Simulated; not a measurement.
Geometry relaxation of Mo$_{2}$Si$_{4}$H (part 1 of 2)

The run: geometry relaxation of Mo$_{2}$Si$_{4}$H (slab, 7 atoms in the cell). Method and program: DFT PBE, scalar-relativistic, plane waves, PAW, PAW set soft_1, no spin polarisation.

The structure derives from an entry of the Crystallography Open Database. The input holds or restrains some coordinates. Forces given for the steps count only the free coordinates. Figures and captions count atoms from 1; the log counts them from 0 in places.

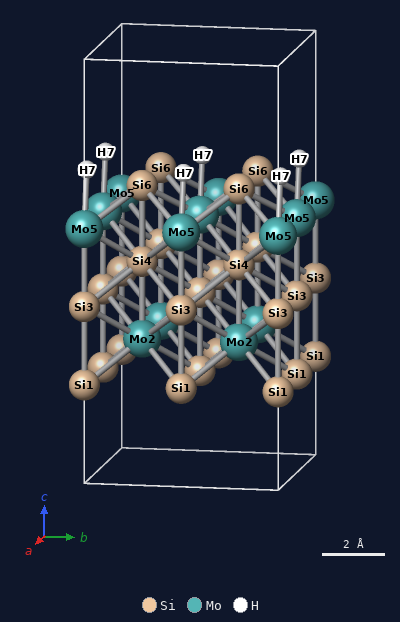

Figure 1. The structure as given in the input (ball-and-stick view of the 2 × 2 repeat of the cell, with the vacuum cut short, seen slightly off an axis; atoms are numbered from 1 in the order of the input). An atom can appear more than once, as a periodic image.

Results in brief

- outcome: converged under the restraints of the input
- electrons treated: 45
- free energy: −12471.0510 eV
- work function, top face: 4.24 eV
- work function, bottom face: 4.58 eV
- Fermi energy: 2.889 eV
- gap on the k-point mesh: none (metallic)
- final volume: 226.42 Å³
- work function (upper face): 4.24 eV
- largest force (length of the vector) at the end, held atoms and coordinates included: 0.809 eV/Å
- hardware: 1 thread of Arm Neoverse N1, 98 GiB of memory available, shared host
- wall time: 2.6 min
- peak memory: 0.46 GiB

Notes

The program warns: the exchange-correlation potential is rough where the density is thin.

Input
```yaml
crystal:
  lattice:
    - [3.2169717406, 0.0, 0.0]
    - [0.0, 3.2169717406, 0.0]
    - [0.0, 0.0, 21.8787970309]
  atoms:
    - { symbol: Si, position: [0.0, 0.0, 0.1828254083] }
    - { symbol: Mo, position: [0.5, 0.5, 0.2421667771] }
    - { symbol: Si, position: [0.0, 0.0, 0.301508146] }
    - { symbol: Si, position: [0.5, 0.5, 0.359365994] }
    - { symbol: Mo, position: [0.0, 0.0, 0.4192862009] }
    - { symbol: Si, position: [0.5, 0.5, 0.4743769512] }
    - { symbol: H, position: [0.875, 1.0, 0.5059059411] }
basis:
  ecutwfc: 420
kpoints:
  mp_grid: { grid: [8, 8, 1] }
hamiltonian:
  xc: pbe
  pseudopotentials: { kind: paw, paw: { folder: soft_1 } }
scf:
  occupations: { method: gaussian, width: 0.1 }
output:
  forces: true
  eigenvalues: true
  write_density: true
  write_potential: true
  elf: true
  volumetric_format: npy
relax:
  adjacent_minimum: "off"
  f_tol: 0.025
  max_steps: 16
  constraints: [{ sites: [0, 1, 2, 3, 4, 5] }, { sites: [6], fix: xy }]
efield:
  axis: 3
  dipole_correction: true
  ramp_width: 0.04
```

Command:
```bash
dft run input.yaml --threads 1 --pin off --max-ram 3072MiB --backend cpu --events-out ev --progress --plain --runs-dir out
```

Output
```
Engine: dft, aarch64-unknown-linux-gnu
Pseudopotentials: kind: paw
Pseudopotential: Si, paw, valence charge 4, recommended cutoff 420 eV (normal), [file]
Pseudopotential: Mo, paw, valence charge 14, recommended cutoff 420 eV (normal), [file]
Pseudopotential: H, paw, valence charge 1, recommended cutoff 420 eV (normal), [file]
Functional definition: PBE
  parameter kappa = 0.804
  parameter beta = 0.06672455060314922
  exchange = pbe_x(kappa = kappa, mu = beta*pi^2/3)
  correlation = pbe_c(beta = beta)
Crystal: 7 atoms, lattice volume = 226.422 Å³
Basis set: ecut = 420 eV, 4441 PW (Γ), exchange–correlation on 48×48×300 points (8 copies of the dense FFT grid, shifted against one another)
Bands: 30, of which v1, the nominal top of the filled ones, is band 23 counted from 1 (22 counted from 0)
Symmetry: 2 space group operations
Space group: Pm (ITA 6), of the structure as read, at distance tolerance 6.1e-5 Å
k-points: 25 of 64 (time reversal used)
Non-local potential: Si, projectors of the file, l = 0: 2, l = 1: 2, l = 2: 1
Non-local potential: Mo, projectors of the file, l = 0: 3, l = 1: 2, l = 2: 2, l = 3: 1
Non-local potential: H, projectors of the file, l = 0: 2, l = 1: 1
PAW form: soft (Blöchl's): semilocal exchange-correlation on the pseudo side does not see the compensation charge
PAW one-centre angular grid: Si, 110 points (default); XC on 64 Gauss nodes
PAW one-centre angular grid: Mo, 590 points (default); XC on 64 Gauss nodes
PAW one-centre angular grid: H, 110 points (default); XC on 64 Gauss nodes
Initial density: superposition of atomic densities (neutral atoms: chi_scale 0, normalization atom)
Initial wavefunctions: pseudopotential atomic-orbital guess
Functional: x = pbe(κ = 0.804, μ = 0.2195149727645171), c = pbe(β = 0.06672455060314922)
SCF iter   1: F=—  HF=-12473.434016 eV  |F-HF|=—  |Δ(HF+E_count)|=         —  Δρ=4.77e-2  dr2=1.17e1  ethr=3.10e-3  p=0.000 e·Å  D=4.56e-7 V/Å  ΔV_dip=-0.00 eV  dr2_dipole=1.46e-1  V_vac-E_F(+/−)=6.58/6.58 eV  ⟨swp⟩=12.4  Hψ=5196  notcnv=0
efield: sawtooth ramp at fractional position 0.8244 (placed from the atoms, in the widest stretch of the axis that holds none; the zero of the levels goes with the place), width 0.0400; the density the first Hamiltonian is built on has a dipole p = 0.000 e·Å; the dipole correction subtracts the counter field D = 4.56e-7 V/Å, which shifts the + side's vacuum level by -0.00 eV against the − side's; the planar-averaged density in the ramp window peaks in size at 2.6e-6 e/Å³
preconditioner: auto → LDOS  [metal: Δε(μ)=0.005 eV  Ē_g=7.263 eV  σ=0.100 eV  W_gap=0.03  n_scr=34 (ndim 8)  ℏωp=13.3 eV  f_vac=0.519  D(μ)=3.74/eV (n_scr^D=12)  β→1.0]
SCF iter   2: F=—  HF=-12472.490587 eV  |F-HF|=—  |Δ(HF+E_count)|=   9.43e-1  Δρ=4.58e-2  dr2=7.74e0  ethr=3.10e-3  p=-0.013 e·Å  D=-1.07e-2 V/Å  ΔV_dip=0.24 eV  dr2_dipole=1.79e-1  V_vac-E_F(+/−)=5.23/4.99 eV  ⟨swp⟩=4.0  Hψ=2101  notcnv=0  defer=47
SCF iter   3: F=—  HF=-12471.092829 eV  |F-HF|=—  |Δ(HF+E_count)|=    1.40e0  Δρ=7.32e-3  dr2=3.16e-1  ethr=3.10e-3  p=-0.001 e·Å  D=-5.20e-4 V/Å  ΔV_dip=0.01 eV  dr2_dipole=4.21e-3  V_vac-E_F(+/−)=5.14/5.13 eV  ⟨swp⟩=3.2  Hψ=1776  notcnv=0  defer=48
SCF iter   4: F=—  HF=-12471.028360 eV  |F-HF|=—  |Δ(HF+E_count)|=   6.45e-2  Δρ=3.48e-3  dr2=2.40e-1  ethr=7.02e-4  p=0.003 e·Å  D=2.23e-3 V/Å  ΔV_dip=-0.05 eV  dr2_dipole=4.16e-2  V_vac-E_F(+/−)=4.78/4.83 eV  ⟨swp⟩=3.5  Hψ=1720  notcnv=0  defer=48
SCF iter   5: F=—  HF=-12471.013761 eV  |F-HF|=—  |Δ(HF+E_count)|=   1.46e-2  Δρ=1.86e-3  dr2=6.15e-2  ethr=5.33e-4  p=0.008 e·Å  D=6.28e-3 V/Å  ΔV_dip=-0.14 eV  dr2_dipole=1.08e-2  V_vac-E_F(+/−)=4.57/4.71 eV  ⟨swp⟩=1.2  Hψ=788  notcnv=0  defer=48
SCF iter   6: F=—  HF=-12471.010995 eV  |F-HF|=—  |Δ(HF+E_count)|=   2.77e-3  Δρ=6.45e-4  dr2=1.97e-3  ethr=1.37e-4  p=0.014 e·Å  D=1.15e-2 V/Å  ΔV_dip=-0.25 eV  dr2_dipole=2.99e-4  V_vac-E_F(+/−)=4.35/4.60 eV  ⟨swp⟩=2.1  Hψ=906  notcnv=0  defer=48
SCF iter   7: F=—  HF=-12471.011384 eV  |F-HF|=—  |Δ(HF+E_count)|=   3.89e-4  Δρ=1.72e-4  dr2=2.29e-4  ethr=4.37e-6  p=0.017 e·Å  D=1.34e-2 V/Å  ΔV_dip=-0.29 eV  dr2_dipole=6.57e-6  V_vac-E_F(+/−)=4.29/4.58 eV  ⟨swp⟩=2.2  Hψ=1152  notcnv=0  defer=48
SCF iter   8: F=—  HF=-12471.011384 eV  |F-HF|=—  |Δ(HF+E_count)|=   6.02e-7  Δρ=6.47e-5  dr2=3.62e-5  ethr=5.09e-7  p=0.018 e·Å  D=1.40e-2 V/Å  ΔV_dip=-0.31 eV  dr2_dipole=8.12e-6  V_vac-E_F(+/−)=4.28/4.58 eV  ⟨swp⟩=3.0  Hψ=1488  notcnv=0  defer=48
SCF iter   9: F=-12471.011381 eV  HF=-12471.011382 eV  |F-HF|=1.64e-6  |Δ(HF+E_count)|=   1.22e-6  Δρ=1.98e-5  dr2=2.30e-6  ethr=3.47e-8  p=0.018 e·Å  D=1.43e-2 V/Å  ΔV_dip=-0.31 eV  dr2_dipole=8.12e-7  V_vac-E_F(+/−)=4.27/4.58 eV  ⟨swp⟩=25.4  Hψ=8999  notcnv=0
SCF 1 converged in 9 iterations: F = -12471.011381 eV  dr2 = 2.30e-6
  Residual-converged pass: ⟨swp⟩=1.0  Hψ=850  notcnv=0  max |occ|·‖R‖ = 7.1e-9 eV (tolerance 1.0e-8 eV)  dr2=2.30e-6  dr2_onsite=2.58e-8  max |Δocc| = 1.8e-10
  greatest PAW one-centre occupation: 0.999 electrons in one spin orbital (limit 2), on the Mo atom at site 4 (counted from 0), in its partial waves of l = 0
relax step   1: F+E_penalty+E_count = -12471.01138066 eV  Δ(F+E_penalty+E_count) = +0.000e0 eV  max|allowed force component| = 6.683e-1 eV/Å  Δτ_max = 0.0000 Å  (9 SCF iters, dr2 threshold 1.56e-5 eV, accepted)
Initial density: handed on by an earlier stage of this run
Initial wavefunctions: those handed on with the density
iter 1 solved again at ethr=4.65e-4 eV; its pass at ethr=3.10e-3 eV (dr2=2.09e-1 eV) is discarded
SCF iter   1: F=—  HF=-12471.043806 eV  |F-HF|=—  |Δ(HF+E_count)|=         —  Δρ=5.76e-3  dr2=2.18e-1  ethr=4.65e-4  p=0.018 e·Å  D=1.43e-2 V/Å  ΔV_dip=-0.31 eV  dr2_dipole=5.51e-2  V_vac-E_F(+/−)=4.30/4.62 eV  ⟨swp⟩=1.9  Hψ=2869  notcnv=0  defer=46
efield: sawtooth ramp at fractional position 0.8244 (handed on by an earlier solve), width 0.0400; the density the first Hamiltonian is built on has a dipole p = 0.018 e·Å; the dipole correction subtracts the counter field D = 1.43e-2 V/Å, which shifts the + side's vacuum level by -0.31 eV against the − side's; the planar-averaged density in the ramp window peaks in size at 2.9e-6 e/Å³
preconditioner: auto → LDOS  [metal: Δε(μ)=0.010 eV  Ē_g=6.893 eV  σ=0.100 eV  W_gap=0.05  n_scr=34 (ndim 8)  ℏωp=13.3 eV  f_vac=0.538  D(μ)=4.85/eV (n_scr^D=16)  β→1.0]
SCF iter   2: F=—  HF=-12471.026816 eV  |F-HF|=—  |Δ(HF+E_count)|=   1.70e-2  Δρ=1.97e-3  dr2=3.17e-2  ethr=4.65e-4  p=0.018 e·Å  D=1.41e-2 V/Å  ΔV_dip=-0.31 eV  dr2_dipole=1.80e-3  V_vac-E_F(+/−)=4.28/4.59 eV  ⟨swp⟩=2.0  Hψ=1135  notcnv=0  defer=46
SCF iter   3: F=—  HF=-12471.024060 eV  |F-HF|=—  |Δ(HF+E_count)|=   2.76e-3  Δρ=1.14e-3  dr2=1.02e-2  ethr=7.05e-5  p=0.018 e·Å  D=1.44e-2 V/Å  ΔV_dip=-0.31 eV  dr2_dipole=1.18e-3  V_vac-E_F(+/−)=4.28/4.59 eV  ⟨swp⟩=2.3  Hψ=1360  notcnv=0  defer=46
SCF iter   4: F=—  HF=-12471.022495 eV  |F-HF|=—  |Δ(HF+E_count)|=   1.56e-3  Δρ=3.66e-4  dr2=6.65e-4  ethr=2.27e-5  p=0.019 e·Å  D=1.48e-2 V/Å  ΔV_dip=-0.32 eV  dr2_dipole=1.71e-5  V_vac-E_F(+/−)=4.26/4.59 eV  ⟨swp⟩=2.4  Hψ=1213  notcnv=0  defer=47
SCF iter   5: F=—  HF=-12471.022379 eV  |F-HF|=—  |Δ(HF+E_count)|=   1.16e-4  Δρ=1.41e-4  dr2=2.52e-4  ethr=1.48e-6  p=0.019 e·Å  D=1.53e-2 V/Å  ΔV_dip=-0.33 eV  dr2_dipole=4.40e-5  V_vac-E_F(+/−)=4.25/4.58 eV  ⟨swp⟩=2.0  Hψ=1212  notcnv=0  defer=46
SCF iter   6: F=—  HF=-12471.022366 eV  |F-HF|=—  |Δ(HF+E_count)|=   1.27e-5  Δρ=1.44e-4  dr2=2.63e-4  ethr=5.59e-7  p=0.020 e·Å  D=1.57e-2 V/Å  ΔV_dip=-0.34 eV  dr2_dipole=6.56e-5  V_vac-E_F(+/−)=4.24/4.58 eV  ⟨swp⟩=2.1  Hψ=999  notcnv=0  defer=46
SCF iter   7: F=—  HF=-12471.022353 eV  |F-HF|=—  |Δ(HF+E_count)|=   1.37e-5  Δρ=4.61e-5  dr2=3.73e-5  ethr=5.59e-7  p=0.020 e·Å  D=1.61e-2 V/Å  ΔV_dip=-0.35 eV  dr2_dipole=1.18e-5  V_vac-E_F(+/−)=4.23/4.58 eV  ⟨swp⟩=1.8  Hψ=759  notcnv=0  defer=46
SCF iter   8: F=-12471.022350 eV  HF=-12471.022352 eV  |F-HF|=1.98e-6  |Δ(HF+E_count)|=   6.85e-7  Δρ=1.07e-5  dr2=1.70e-6  ethr=6.20e-8  p=0.020 e·Å  D=1.62e-2 V/Å  ΔV_dip=-0.36 eV  dr2_dipole=6.73e-7  V_vac-E_F(+/−)=4.23/4.58 eV  ⟨swp⟩=23.5  Hψ=8313  notcnv=0
SCF 2 converged in 8 iterations: F = -12471.022350 eV  dr2 = 1.70e-6
  Residual-converged pass: ⟨swp⟩=1.0  Hψ=851  notcnv=0  max |occ|·‖R‖ = 7.0e-9 eV (tolerance 1.0e-8 eV)  dr2=1.70e-6  dr2_onsite=1.16e-8  max |Δocc| = 4.0e-10
relax step   2: F+E_penalty+E_count = -12471.02234986 eV  Δ(F+E_penalty+E_count) = -1.097e-2 eV  max|allowed force component| = 7.173e-1 eV/Å  Δτ_max = 0.1950 Å  (8 SCF iters, dr2 threshold 2.79e-5 eV, accepted)
SCF iter   1: F=—  HF=-12471.054212 eV  |F-HF|=—  |Δ(HF+E_count)|=         —  Δρ=2.46e-3  dr2=3.69e-2  ethr=7.51e-4  p=0.020 e·Å  D=1.62e-2 V/Å  ΔV_dip=-0.36 eV  dr2_dipole=8.57e-3  V_vac-E_F(+/−)=4.21/4.57 eV  ⟨swp⟩=2.2  Hψ=1562  notcnv=0  defer=47
efield: sawtooth ramp at fractional position 0.8244 (handed on by an earlier solve), width 0.0400; the density the first Hamiltonian is built on has a dipole p = 0.020 e·Å; the dipole correction subtracts the counter field D = 1.62e-2 V/Å, which shifts the + side's vacuum level by -0.36 eV against the − side's; the planar-averaged density in the ramp window peaks in size at 1.1e-6 e/Å³
preconditioner: auto → LDOS  [metal: Δε(μ)=0.004 eV  Ē_g=6.855 eV  σ=0.100 eV  W_gap=0.02  n_scr=34 (ndim 8)  ℏωp=13.3 eV  f_vac=0.536  D(μ)=4.35/eV (n_scr^D=12)  β→1.0]
SCF iter   2: F=—  HF=-12471.051610 eV  |F-HF|=—  |Δ(HF+E_count)|=   2.60e-3  Δρ=9.03e-4  dr2=6.13e-3  ethr=8.19e-5  p=0.021 e·Å  D=1.64e-2 V/Å  ΔV_dip=-0.36 eV  dr2_dipole=2.64e-4  V_vac-E_F(+/−)=4.22/4.58 eV  ⟨swp⟩=2.1  Hψ=1246  notcnv=0  defer=47
SCF iter   3: F=—  HF=-12471.051087 eV  |F-HF|=—  |Δ(HF+E_count)|=   5.23e-4  Δρ=4.94e-4  dr2=1.96e-3  ethr=1.36e-5  p=0.021 e·Å  D=1.65e-2 V/Å  ΔV_dip=-0.36 eV  dr2_dipole=2.73e-4  V_vac-E_F(+/−)=4.22/4.58 eV  ⟨swp⟩=2.8  Hψ=1304  notcnv=0  defer=47
SCF iter   4: F=—  HF=-12471.050796 eV  |F-HF|=—  |Δ(HF+E_count)|=   2.91e-4  Δρ=1.73e-4  dr2=1.36e-4  ethr=4.36e-6  p=0.021 e·Å  D=1.64e-2 V/Å  ΔV_dip=-0.36 eV  dr2_dipole=2.30e-7  V_vac-E_F(+/−)=4.22/4.58 eV  ⟨swp⟩=2.4  Hψ=1130  notcnv=0  defer=47
SCF iter   5: F=—  HF=-12471.050772 eV  |F-HF|=—  |Δ(HF+E_count)|=   2.35e-5  Δρ=5.70e-5  dr2=3.26e-5  ethr=3.03e-7  p=0.020 e·Å  D=1.63e-2 V/Å  ΔV_dip=-0.36 eV  dr2_dipole=4.59e-6  V_vac-E_F(+/−)=4.23/4.58 eV  ⟨swp⟩=2.1  Hψ=1209  notcnv=0  defer=47
SCF iter   6: F=—  HF=-12471.050771 eV  |F-HF|=—  |Δ(HF+E_count)|=   1.51e-6  Δρ=5.47e-5  dr2=3.43e-5  ethr=7.15e-8  p=0.020 e·Å  D=1.61e-2 V/Å  ΔV_dip=-0.35 eV  dr2_dipole=9.19e-6  V_vac-E_F(+/−)=4.23/4.58 eV  ⟨swp⟩=22.6  Hψ=8305  notcnv=0
SCF iter   7: F=-12471.050766 eV  HF=-12471.050769 eV  |F-HF|=3.31e-6  |Δ(HF+E_count)|=   1.55e-6  Δρ=1.33e-5  dr2=2.68e-6  ethr=7.15e-8  p=0.020 e·Å  D=1.60e-2 V/Å  ΔV_dip=-0.35 eV  dr2_dipole=1.02e-6  V_vac-E_F(+/−)=4.23/4.58 eV  ⟨swp⟩=14.8  Hψ=7173  notcnv=0
SCF 3 converged in 7 iterations: F = -12471.050766 eV  dr2 = 2.68e-6
relax step   3: F+E_penalty+E_count = -12471.05076589 eV  Δ(F+E_penalty+E_count) = -2.842e-2 eV  max|allowed force component| = 5.400e-2 eV/Å  Δτ_max = 0.0767 Å  (7 SCF iters, dr2 threshold 3.22e-5 eV, accepted)
SCF iter   1: F=—  HF=-12471.050913 eV  |F-HF|=—  |Δ(HF+E_count)|=         —  Δρ=2.12e-4  dr2=2.44e-4  ethr=6.88e-6  p=0.020 e·Å  D=1.60e-2 V/Å  ΔV_dip=-0.35 eV  dr2_dipole=4.77e-5  V_vac-E_F(+/−)=4.23/4.58 eV  ⟨swp⟩=2.0  Hψ=1338  notcnv=0  defer=2
efield: sawtooth ramp at fractional position 0.8244 (handed on by an earlier solve), width 0.0400; the density the first Hamiltonian is built on has a dipole p = 0.020 e·Å; the dipole correction subtracts the counter field D = 1.60e-2 V/Å, which shifts the + side's vacuum level by -0.35 eV against the − side's; the planar-averaged density in the ramp window peaks in size at 4.7e-7 e/Å³
preconditioner: auto → LDOS  [metal: Δε(μ)=0.004 eV  Ē_g=6.855 eV  σ=0.100 eV  W_gap=0.02  n_scr=34 (ndim 8)  ℏωp=13.3 eV  f_vac=0.536  D(μ)=4.50/eV (n_scr^D=12)  β→1.0]
SCF iter   2: F=—  HF=-12471.050891 eV  |F-HF|=—  |Δ(HF+E_count)|=   2.18e-5  Δρ=7.35e-5  dr2=3.94e-5  ethr=5.42e-7  p=0.020 e·Å  D=1.60e-2 V/Å  ΔV_dip=-0.35 eV  dr2_dipole=1.36e-6  V_vac-E_F(+/−)=4.23/4.58 eV  ⟨swp⟩=2.1  Hψ=1267  notcnv=0  defer=2
SCF iter   3: F=—  HF=-12471.050966 eV  |F-HF|=—  |Δ(HF+E_count)|=   7.56e-5  Δρ=4.13e-5  dr2=1.14e-5  ethr=8.75e-8  p=0.020 e·Å  D=1.60e-2 V/Å  ΔV_dip=-0.35 eV  dr2_dipole=9.72e-7  V_vac-E_F(+/−)=4.23/4.58 eV  ⟨swp⟩=2.6  Hψ=1275  notcnv=0  defer=2
SCF iter   4: F=—  HF=-12471.050965 eV  |F-HF|=—  |Δ(HF+E_count)|=   1.47e-6  Δρ=1.39e-5  dr2=1.10e-6  ethr=2.54e-8  p=0.020 e·Å  D=1.60e-2 V/Å  ΔV_dip=-0.35 eV  dr2_dipole=1.21e-7  V_vac-E_F(+/−)=4.23/4.58 eV  ⟨swp⟩=2.6  Hψ=1253  notcnv=0  defer=2
SCF iter   5: F=—  HF=-12471.050965 eV  |F-HF|=—  |Δ(HF+E_count)|=   1.37e-8  Δρ=6.97e-6  dr2=7.12e-7  ethr=2.44e-9  p=0.020 e·Å  D=1.60e-2 V/Å  ΔV_dip=-0.35 eV  dr2_dipole=1.82e-7  V_vac-E_F(+/−)=4.23/4.58 eV  ⟨swp⟩=2.0  Hψ=1199  notcnv=0  defer=2
SCF iter   6: F=—  HF=-12471.050965 eV  |F-HF|=—  |Δ(HF+E_count)|=   1.94e-8  Δρ=5.03e-6  dr2=4.46e-7  ethr=1.58e-9  p=0.020 e·Å  D=1.60e-2 V/Å  ΔV_dip=-0.35 eV  dr2_dipole=1.33e-7  V_vac-E_F(+/−)=4.23/4.58 eV  ⟨swp⟩=1.7  Hψ=786  notcnv=0  defer=2
SCF iter   7: F=-12471.050965 eV  HF=-12471.050965 eV  |F-HF|=3.63e-8  |Δ(HF+E_count)|=   2.31e-8  Δρ=1.27e-6  dr2=3.25e-8  ethr=2.22e-10  p=0.020 e·Å  D=1.60e-2 V/Å  ΔV_dip=-0.35 eV  dr2_dipole=1.23e-8  V_vac-E_F(+/−)=4.23/4.58 eV  ⟨swp⟩=16.2  Hψ=6653  notcnv=0
SCF 4 converged in 7 iterations: F = -12471.050965 eV  dr2 = 3.25e-8
relax step   4: F+E_penalty+E_count = -12471.05096481 eV  Δ(F+E_penalty+E_count) = -1.989e-4 eV  max|allowed force component| = 1.872e-3 eV/Å  Δτ_max = 0.0070 Å  (7 SCF iters, accepted)
```
